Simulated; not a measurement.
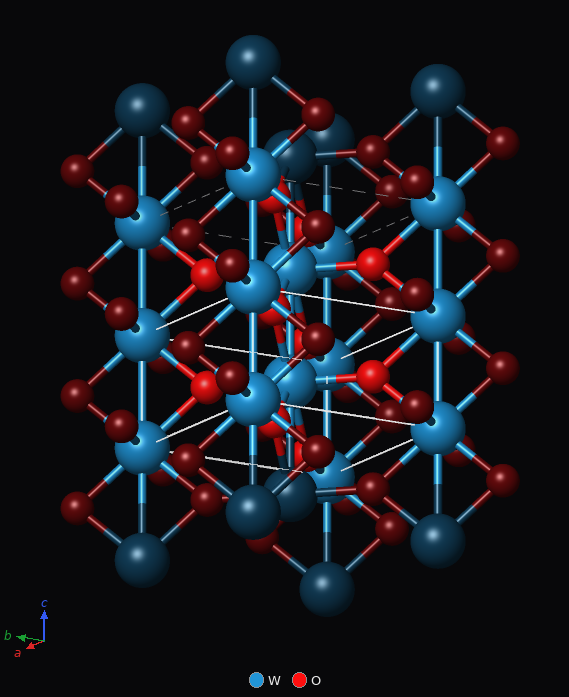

A ball-and-stick rendering, viewed from a general direction. The conventional unit cell (solid box) is repeated to 1×1×2 cells. Every bond is drawn to its end, so some atoms lie outside the box, in fainter colours. Cell: a = 4.997 Å, b = 4.997 Å, c = 2.700 Å, α = 90.00°, β = 90.00°, γ = 90.00°.

Characterise what is shown.

The formula is WO₂. The structure has P4_2/mnm (No. 136) symmetry and a primitive tetragonal lattice. With Z = 2, the cell contains 2 W, 4 O. The W atoms are each bonded to six O and two W (about 2.0 to 2.1 Å to O, 2.7 Å to W). Each O is bonded to three W at about 2.0 to 2.1 Å. The bonds build a three-dimensional framework.

Its origin is a structure listed in the Materials Project. The picture shows the end point of a geometry optimisation with DFT PBE, scalar-relativistic, plane waves, PAW.

Time and hardware: a run of the PBE cell relaxation behind this (6 atoms in its input) took 4 min of wall time on one thread of Intel Xeon Platinum 8488C (Sapphire Rapids), with a peak memory of 1 GiB. The host was shared with other jobs. The program was a development build.
